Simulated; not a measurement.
# Single-point calculation, with input and output: WN₂

WN₂ (P-6m2, 3 atoms in the cell), set up with DFT, PBEsol, plane waves, PAW.

The structure derives from a Materials Project entry.

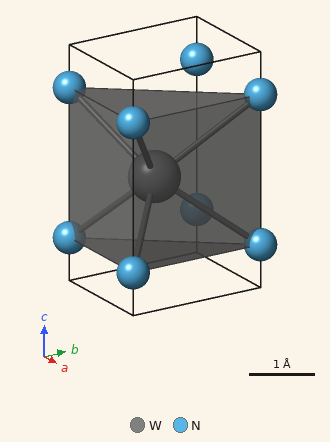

The input geometry (polyhedral view of the cell of the calculation, seen slightly off an axis; polyhedra are completed across the faces of the cell).

## Input
```yaml
crystal:
  lattice:
    - [3.0330681907, 0.0, 0.0]
    - [-1.5165340953, 2.6267141046, 0.0]
    - [0.0, 0.0, 3.7450643808]
  atoms:
    - { symbol: W, position: [0.6666666667, 0.3333333333, 0.5], spin: -1.0 }
    - { symbol: "N", position: [1.0, 0.0, 0.81824904], spin: 0.5 }
    - { symbol: "N", position: [1.0, 0.0, 0.18175096], spin: 2.0 }
kpoints:
  mp_grid: { grid: [12, 12, 8] }
hamiltonian:
  xc: pbesol
  pseudopotentials: { kind: paw, source: jth }
scf:
  occupations: { method: gaussian, width: 0.05 }
  convergence: { dr2_threshold: 0.0001 }
output:
  forces: true
  eigenvalues: true
  stress: true
magnetization:
  spin_polarized: true
```

Run on 1 thread of Intel Xeon @ 2.50GHz (Skylake/Cascade Lake), 32 GiB of memory available, shared host.

Launch command:
```bash
dft run input.yaml --threads 1 --pin off --max-ram 2560MiB --backend cpu --events-out ev --progress --plain --runs-dir out
```

## What the program printed
```
Error: inconsistent input (hamiltonian.pseudopotentials.source, hamiltonian.xc, hamiltonian.pseudopotentials.xc_functional): this build's library has no table of `source: jth` for `kind: paw` and the PBEsol files: it has one for `kind: paw` and the PBE files, or for `kind: paw` and the LDA files. Leave `source` out
```

## Outcome

| quantity | value |
| --- | --- |
| outcome | refused by the program |
| space group (tolerance 0.01 Å) | P-6m2 (187) |

Settings chosen away from the usual ones: scf.convergence.dr2_threshold set to 0.0001; hamiltonian.pseudopotentials set to {"kind": "paw", "source": "jth"}; magnetization set to {"spin_polarized": true}; basis.ecutwfc removed. The program refused the input: “inconsistent input (hamiltonian.pseudopotentials.source, hamiltonian.xc, hamiltonian.pseudopotentials.xc_functional): this build's library has no table of `source: jth` for `kind: paw` and the PBEsol files: it has one for `kind: paw` and the PBE files, or for `kind: paw` and the LDA files. Leave `source` out”

The run behind this (3 atoms in its input) lasted 0.03 s of wall time on one thread of Intel Xeon Platinum 8259CL (Skylake/Cascade Lake). The machine was shared with other jobs. The program was a development build.
